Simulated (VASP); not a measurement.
**Energy of HfO2 along an even scaling of the cell**

System: HfO2 (Pnma, 12 atoms in the cell).
Method: Kohn-Sham DFT of a periodic cell, PBE, VASP PAW PBE potentials, recommended, no spin polarisation (VASP 6.6.1).

The 7 runs differ only in the geometry, by an even scaling of the cell at fixed fractional positions. The structure derives from a Materials Project entry.

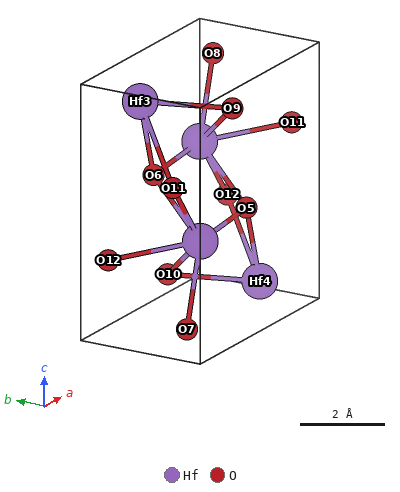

Figure 1. The structure of run 4 (ball-and-stick view of the cell of the calculation, seen at an oblique angle; atoms are numbered from 1 in the order of the input).

## INCAR of run 4
```
PREC = Accurate ; ENCUT = 520
EDIFF = 1E-7 ; ISMEAR = -1
SIGMA = 0.05 ; LREAL = False
LASPH = True ; NELM = 80
ALGO = Normal ; ISIF = 2
LWAVE = False ; LCHARG = True
GGA = PE ; LELF = True
LVHAR = True ; NBANDS = 56
```

## KPOINTS of run 4
```
Automatic mesh
0
Gamma
  5 8 4
```

## POSCAR of run 4
```
HfO2
1.0
    5.5563950000      0.0000000000      0.0000000000
    0.0000000000      3.3335970000      0.0000000000
    0.0000000000      0.0000000000      6.5049950000
Hf O
4 8
Direct
    0.7486820000      0.7500000000      0.6078710000
    0.2513180000      0.2500000000      0.3921290000
    0.2486820000      0.7500000000      0.8921290000
    0.7513180000      0.2500000000      0.1078710000
    0.6394990000      0.2500000000      0.4234000000
    0.3605010000      0.7500000000      0.5766000000
    0.1394990000      0.2500000000      0.0766000000
    0.8605010000      0.7500000000      0.9234000000
    0.5207940000      0.2500000000      0.8414530000
    0.4792060000      0.7500000000      0.1585470000
    0.0207940000      0.2500000000      0.6585470000
    0.9792060000      0.7500000000      0.3414530000
```

Command:
```bash
cat potpaw_PBE.64/Hf_pv/POTCAR potpaw_PBE.64/O/POTCAR > POTCAR
mpirun -np 1 vasp_std > vasp.out
```

Lattice vectors (Å) and fractional positions of run 4:
```
   5.556395    0.000000    0.000000
   0.000000    3.333597    0.000000
   0.000000    0.000000    6.504995
Hf  0.748682  0.750000  0.607871
Hf  0.251318  0.250000  0.392129
Hf  0.248682  0.750000  0.892129
Hf  0.751318  0.250000  0.107871
O   0.639499  0.250000  0.423400
O   0.360501  0.750000  0.576600
O   0.139499  0.250000  0.076600
O   0.860501  0.750000  0.923400
O   0.520794  0.250000  0.841453
O   0.479206  0.750000  0.158547
O   0.020794  0.250000  0.658547
O   0.979206  0.750000  0.341453
```

Run 3 has the same physical settings and fractional positions; its lattice vectors (Å) are:
```
   5.519103    0.000000    0.000000
   0.000000    3.311223    0.000000
   0.000000    0.000000    6.461336
```

## Results, with one run withheld

```tsv
run	volume per atom (Å³)	free energy per atom, from the lowest run given (meV)	pressure (GPa)	gap on the mesh (eV)
1	9.438	33.70	18.86	3.53
2	9.639	14.27	11.73	3.49
3	9.840	?	?	?
4	10.041	0.00	−0.43	3.40
5	10.242	3.54	−5.61	3.36
6	10.443	13.24	−10.27	3.32
7	10.643	28.48	−14.45	3.28
```

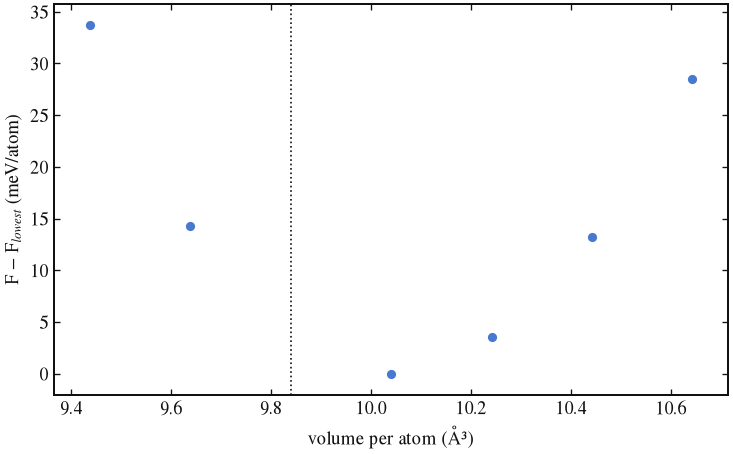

Figure 2. Free energy per atom of the runs given; the dotted line marks run 3.

Estimate the energy of run 3 from the others.

A cubic polynomial in V^(−2/3) (the Birch–Murnaghan form), fitted to the 6 runs given, misses them by at most 0.02 meV per atom. With x = V^(−2/3) − 0.21460 Å⁻², it reads F = 0.041731 − 291.86 x + 4.1754e+05 x² + 1.9348e+05 x³ (meV per atom). At run 3 it gives 3.32 meV per atom, and the run itself gives 3.33. The slope of the fit gives a pressure −dF/dV of 5.59 GPa there, and the run prints 5.32 GPa. The two needn't agree exactly: the fit is approximate, and the printed stress carries an error of its own. The fit has its minimum at 10.034 Å³ per atom, where V d²F/dV² gives 274 GPa. Cell shape and fractional positions are held, so this is the stiffness under even scaling; the relaxed bulk modulus wasn't computed. The gap on the mesh goes, without turning, from 3.53 eV in run 1 to 3.28 eV in run 7; run 3 has 3.44 eV. These are gaps of this functional on this mesh, which can miss the band edges; they aren't the measured gap.

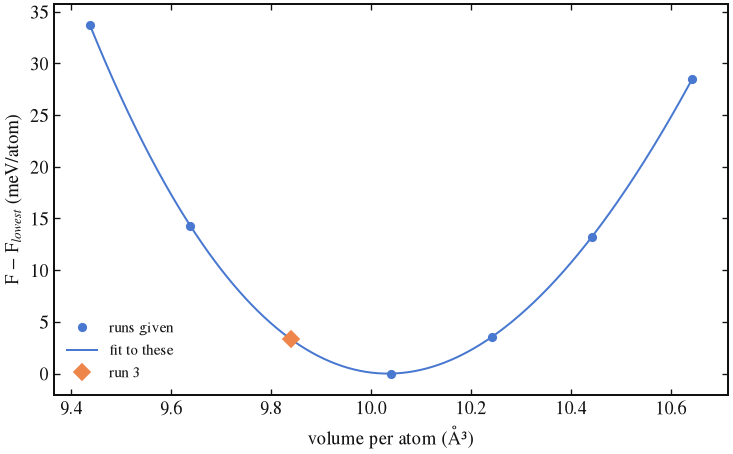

Figure 3. The fit and the withheld run.

## OSZICAR and lines of OUTCAR (run 3)
```
N       E                     dE             d eps       ncg     rms          rms(c)
DAV:   1     0.549826204720E+03    0.54983E+03   -0.50865E+04  5040   0.160E+03
DAV:   2    -0.109676775215E+03   -0.65950E+03   -0.63816E+03  6344   0.412E+02
DAV:   3    -0.141517435338E+03   -0.31841E+02   -0.31740E+02  5904   0.820E+01
DAV:   4    -0.141859637076E+03   -0.34220E+00   -0.34164E+00  6392   0.923E+00
DAV:   5    -0.141863982181E+03   -0.43451E-02   -0.43428E-02  6064   0.941E-01    0.998E+01
DAV:   6    -0.120583373802E+03    0.21281E+02   -0.10114E+02  5584   0.412E+01    0.851E+01
DAV:   7    -0.120401500830E+03    0.18187E+00   -0.64447E+00  6336   0.118E+01    0.511E+01
DAV:   8    -0.120384076806E+03    0.17424E-01   -0.56900E-01  5640   0.430E+00    0.112E+01
DAV:   9    -0.120344256532E+03    0.39820E-01   -0.16691E-01  5880   0.207E+00    0.368E+00
DAV:  10    -0.120343583763E+03    0.67277E-03   -0.24115E-02  6016   0.756E-01    0.783E-01
DAV:  11    -0.120342820887E+03    0.76288E-03   -0.49116E-03  6592   0.368E-01    0.198E-01
DAV:  12    -0.120342891748E+03   -0.70861E-04   -0.56708E-04  6104   0.102E-01    0.929E-02
DAV:  13    -0.120342894110E+03   -0.23627E-05   -0.62269E-05  6160   0.383E-02    0.707E-02
DAV:  14    -0.120342893012E+03    0.10989E-05   -0.75866E-06  6232   0.150E-02    0.150E-02
DAV:  15    -0.120342893489E+03   -0.47707E-06   -0.26376E-06  5624   0.731E-03    0.823E-03
DAV:  16    -0.120342893277E+03    0.21114E-06   -0.11912E-07  3768   0.193E-03    0.129E-03
DAV:  17    -0.120342893243E+03    0.34171E-07   -0.80298E-08  3600   0.140E-03
   1 F= -.12034289E+03 E0= -.12034289E+03  d E =-.506933E-10
[... from OUTCAR:]
  free energy    TOTEN  =      -120.34289324 eV
  energy without entropy =     -120.34289324  energy(sigma->0) =     -120.34289324
 E-fermi :   5.9907     XC(G=0): -12.5760     alpha+bet :-14.1126
  free  energy   TOTEN  =      -120.3428932433 eV
  energy  without entropy=     -120.3428932433  energy(sigma->0) =     -120.34289324
```

Notes: Spin–orbit coupling is left out, which matters for Hf.

Wall-clock times with 12 atoms in the input: PBE equation of state (6 runs), 4.8 to 8.5 min each; PBE single point, 7 min. They ran on one MPI rank of Intel Xeon Platinum 8488C (Sapphire Rapids). This isn't a like-for-like benchmark. The hosts were shared with other jobs, which can slow a run.
